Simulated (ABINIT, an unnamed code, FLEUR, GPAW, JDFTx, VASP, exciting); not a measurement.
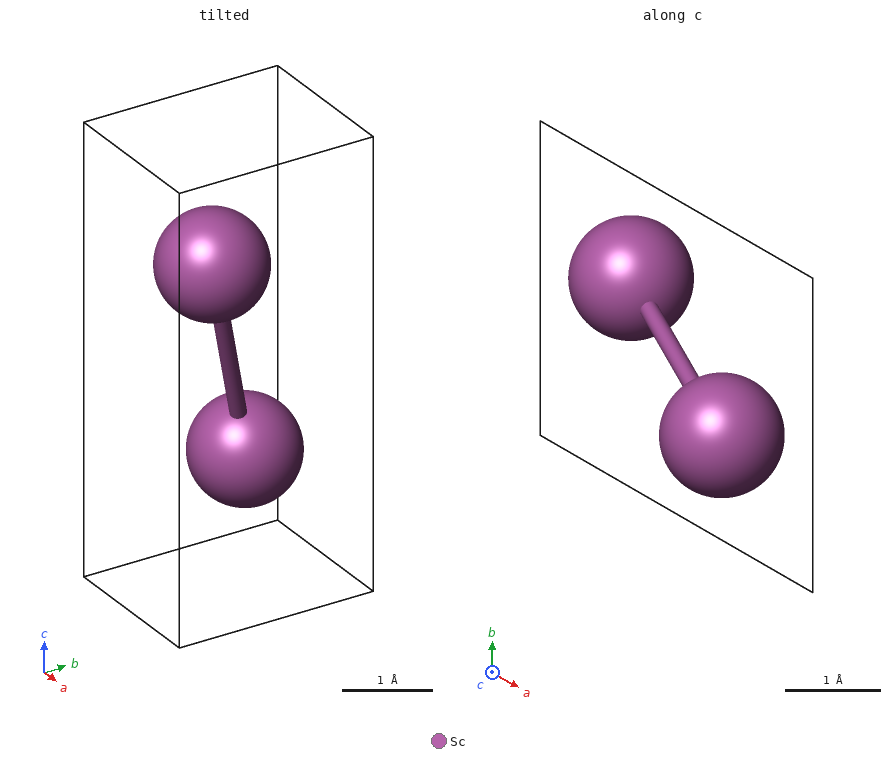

Sc, hexagonal close-packed (Mg type), space group P6₃/mmc (No. 194), a = 3.309 Å, b = 3.309 Å, c = 5.273 Å, α = 90.00°, β = 90.00°, γ = 120.00° (25.00 Å³/atom). Shown here is a ball-and-stick view of the crystal, taken slightly off an axis and along the c axis. The lines enclose the conventional unit cell; boundary atoms appear with their images. The cell is a structure as deposited in the Crystallography Open Database.

The cell was scaled uniformly, at fixed shape and fractional positions, in eight programs or potential sets. Alike in all runs: functional PBE; k mesh 9 × 9 × 5 on the run's cell of 2 atoms; occupations fermi-dirac, width 0.05 eV; no spin polarisation; no spin-orbit coupling.

Energies from exciting (all-electron):

| volume (Å³/atom) | E − E(lowest point) (meV/atom) |
| --- | --- |
| 23.502 | 10.34 |
| 24.502 | 0.00 |
| 25.002 | 0.25 |
| 25.502 | 3.87 |
| 26.002 | 10.39 |
| 26.502 | 19.65 |

Question: Fit a third-order Birch-Murnaghan equation of state to these points.

Answer: V0 = 24.70 Å³/atom, B0 = 54.2 GPa and B0′ = 3.4. V0 lies 1.2 % below the volume of the cell as given.

The same fit in all programs:

| program | V0 (Å³/atom) | B0 (GPa) | B0′ |
| --- | --- | --- | --- |
| exciting (all-electron) | 24.70 | 54.2 | 3.4 |
| GPAW (PAW data 1.2.1) | 24.65 | 54.5 | 3.4 |
| FLEUR (all-electron) | 24.69 | 54.4 | 3.4 |
| JDFTx (PseudoDojo 0.5 standard) | 24.71 | 54.2 | 3.1 |
| unnamed code (unnamed-code PAW soft_1) | 24.69 | 54.4 | 3.3 |
| ABINIT (JTH PAW PBE v2.0) | ? | ? | ? |
| unnamed-code LAPW (all-electron) | 24.69 | 54.3 | 3.3 |
| VASP (PBE potentials, release 64 Sc_sv) | 24.73 | 54.3 | 3.3 |

Question: What does ABINIT (JTH PAW PBE v2.0) give?

Answer: V0 = 24.67 Å³/atom, B0 = 54.7 GPa and B0′ = 3.5. The other rows span 24.65 to 24.73 Å³/atom and 54.2 to 54.5 GPa.

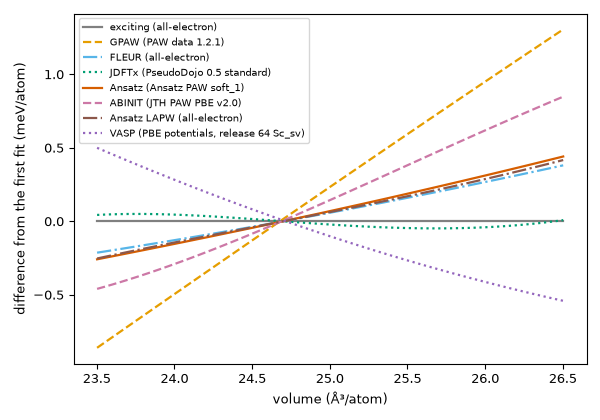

Each fitted curve, counted from its own minimum, less that of exciting (all-electron). With one functional throughout, the spread comes from potentials, basis sets and numerical settings; B0′ is uncertain by a few tenths over so narrow a range.

Caveat: the cell was scaled at fixed shape and fractional positions, which overstates the stiffness of a crystal with free parameters, most of all of layers and chains.

Wall-clock times with 2 atoms in the input, where recorded: PBE equation of state in the unnamed code (2 runs), 8.9 to 28 s each on one thread. The times give a sense of scale. The hosts were shared with other jobs. The unnamed code was a development build.
